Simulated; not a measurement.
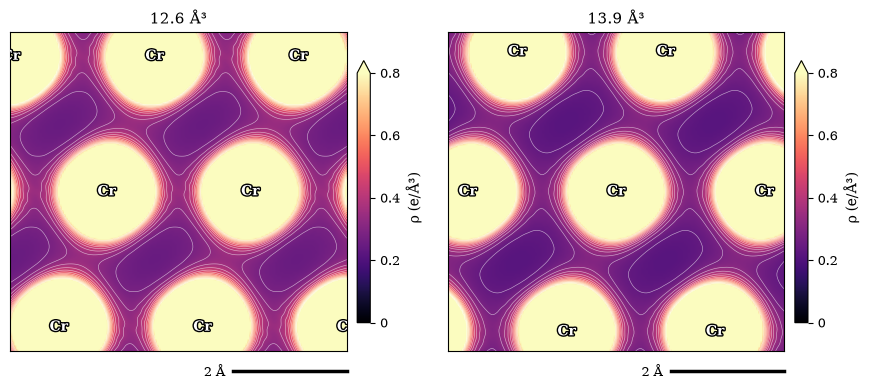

Cr. The valence charge density (pseudo) of cells scaled evenly to different volumes (given per atom above each panel), on the (101̄) plane of each (indices in the axes of the cell below), at one length scale and on one colour scale.

A structure from a database of computed crystals, not necessarily the ambient phase; the program warned that a starting moment wasn't kept; spin-polarised, but the moments vanished.

All numbers below come from Kohn-Sham DFT of a periodic cell, r2SCAN, built-in PAW.

Core electrons are frozen (PAW), and the valence fields are smoothed inside the atomic spheres.

The largest cell:

```cif
data_structure
_symmetry_space_group_name_H-M 'P 1'
_symmetry_Int_Tables_number 1
_cell_length_a 2.6216
_cell_length_b 2.6216
_cell_length_c 2.6216
_cell_angle_alpha 109.471
_cell_angle_beta 109.471
_cell_angle_gamma 109.471
_cell_volume 13.87
loop_
_atom_site_label
_atom_site_type_symbol
_atom_site_fract_x
_atom_site_fract_y
_atom_site_fract_z
_atom_site_occupancy
Cr1 Cr 0.00000 0.00000 0.00000 1
```

| volume (Å³/atom) | Cr–Cr contact in the plane (Å) | ρ at its midpoint (e/Å³) | pressure (GPa) | 
| --- | --- | --- | --- |
| 12.56 | 2.536 | 0.346 | −23.3 | 
| 12.82 | 2.554 | ? | ? | 
| 13.87 | 2.622 | 0.296 | −36.6 | 

Q: What values belong in the row with question marks?

A: Over the known rows ln ρ falls by 1.81 per Å of Cr–Cr distance (the line through the two), which gives 0.335 e/Å³ at 2.554 Å; the calculation gives 0.337 e/Å³. For the pressure, a straight line in volume between the neighbouring rows gives −25.9 GPa; the calculation gives −26.7, lower because pressure rises ever faster on compression.

Timing: 3 timed runs behind this (r2SCAN single point) took 3.6 to 4.5 s of wall time each, on 2 threads of Arm Neoverse V2. Launch command: `dft run input.yaml --threads 2 --pin off --max-ram 5632MiB --backend cpu --events-out ev --progress --plain --runs-dir out`. The hosts were shared with other jobs. The program was a development build.
